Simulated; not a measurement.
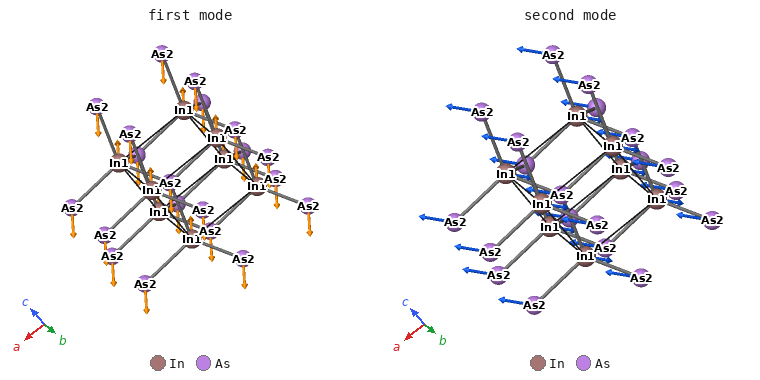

The system is InAs (F-43m, No. 216; 2 atoms in the cell); the picture shows the reference structure; its two panels give the patterns of the first and the second mode as arrows. The energy is mapped over two normal modes frozen in (zone-centre modes of the 2-atom cell of this scan). The first coordinate is: amplitude of mode 5 (215 cm⁻¹), largest displacement; the second: amplitude of mode 6 (215 cm⁻¹), largest displacement. Nothing is relaxed (the cell and all other modes fixed). Grid: 7 × 7 points; 10 points were computed and 39 follow by symmetry. Points are written as (first, second). Energies are in meV per cell, from the lowest grid point. These are results of DFT LDA, scalar-relativistic, plane waves, PAW, not measurements. Settings: cutoff 420 eV, k-mesh 14×14×14, gaussian smearing 0.15 eV, no spin polarisation.

Its coordinates:

```
CELL_PARAMETERS angstrom
0.00000 3.01305 3.01305
3.01305 0.00000 3.01305
3.01305 3.01305 0.00000
ATOMIC_POSITIONS crystal
In 0.00000 0.00000 0.00000
As 0.75000 0.75000 0.75000
```

Range: amplitude of mode 5 (215 cm⁻¹), largest displacement from −0.076 to 0.076 Å; amplitude of mode 6 (215 cm⁻¹), largest displacement from −0.076 to 0.076 Å.

Q: What will the energy surface look like?

A: The lowest grid point is at (0.000 Å, 0.000 Å). No other kind of well shows on this grid. The highest grid point, (−0.076 Å, −0.076 Å), lies 123 meV above the lowest.

| second ↓, first → | −0.076 | −0.051 | −0.025 | 0.000 | 0.025 | 0.051 | 0.076 |
| --- | --- | --- | --- | --- | --- | --- | --- |
| 0.076 | 123 | 88 | 67 | 61 | 67 | 88 | 123 |
| 0.051 | 88 | 54 | 34 | 27 | 34 | 54 | 88 |
| 0.025 | 67 | 34 | 13 | 7 | 13 | 34 | 67 |
| 0.000 | 61 | 27 | 7 | 0 | 7 | 27 | 61 |
| −0.025 | 67 | 34 | 13 | 7 | 13 | 34 | 67 |
| −0.051 | 88 | 54 | 34 | 27 | 34 | 54 | 88 |
| −0.076 | 123 | 88 | 67 | 61 | 67 | 88 | 123 |

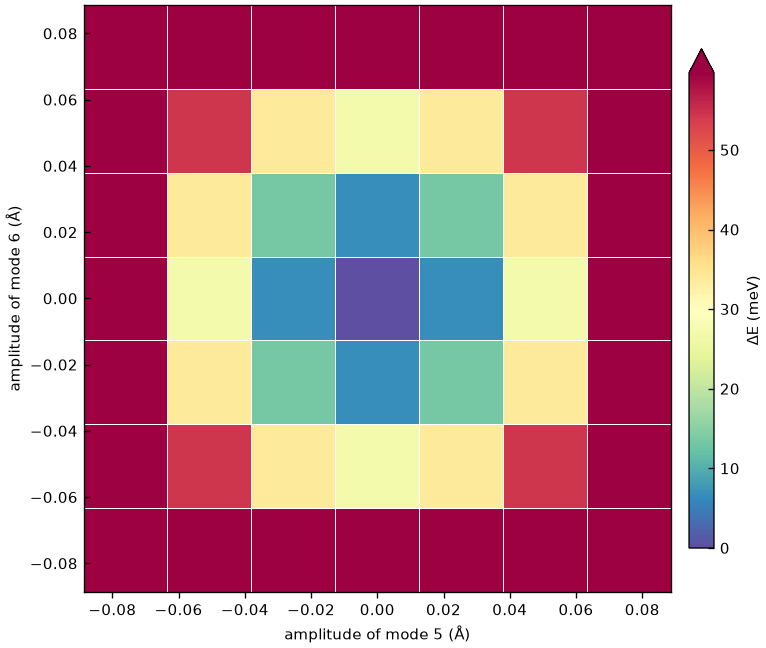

Drawn: one coloured cell a grid point, one colour for all values above the top of the scale.

Time for the 10 points that were run: 21 min on 1 thread of Arm Neoverse N1 (shared host).
